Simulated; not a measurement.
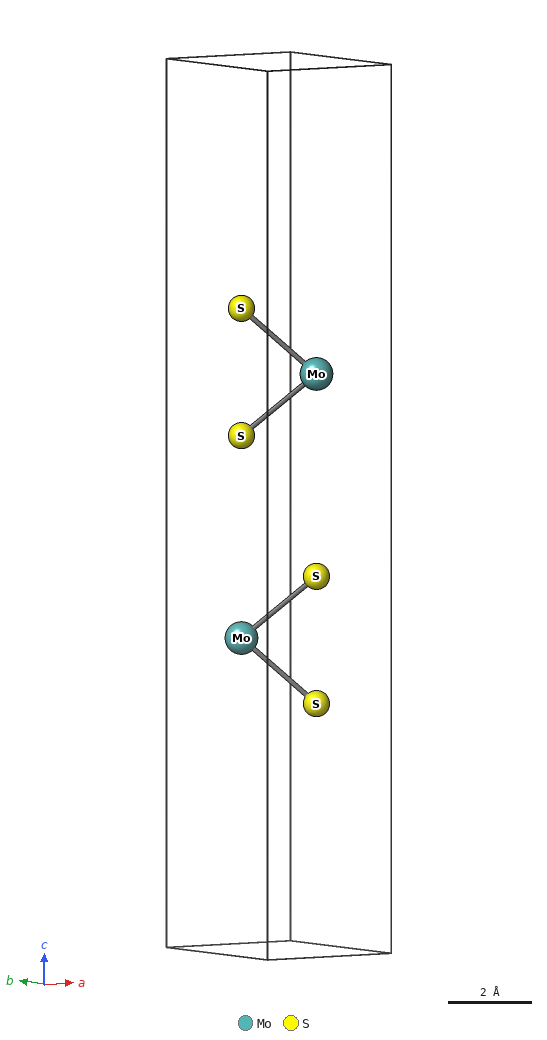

View from the side at a slight tilt, drawn as a ball-and-stick model. Lines trace the edges of the simulation cell.

MoS$_{2}$, a = 3.18 Å, b = 3.18 Å, c = 21.70 Å, α = 90.00°, β = 90.00°, γ = 120.00°.

The numbers come from DFT r2SCAN, scalar-relativistic, plane waves, PAW, using plane-wave cutoff 500 eV, 12×12×2 k-mesh, Gaussian smearing of 0.02 eV, no spin polarisation.

**Is it conducting or gapped at this level?**

A semiconductor at this level, with a gap of 1.36 eV.

Provenance: a structure listed in the Materials Project. Earlier steps of the study, as a rule a relaxation of our own, may have changed the cell and positions, so they can lie some per cent off the listed ones. It was run through an electronic-structure code as a DFT input.

Timing: the run behind this (6 atoms in its input, 2 SCF iterations) took 34 s on one thread of Arm Neoverse V1, with a peak memory of 0.87 GiB. The host was shared, so the time is rough. The program was a development build.
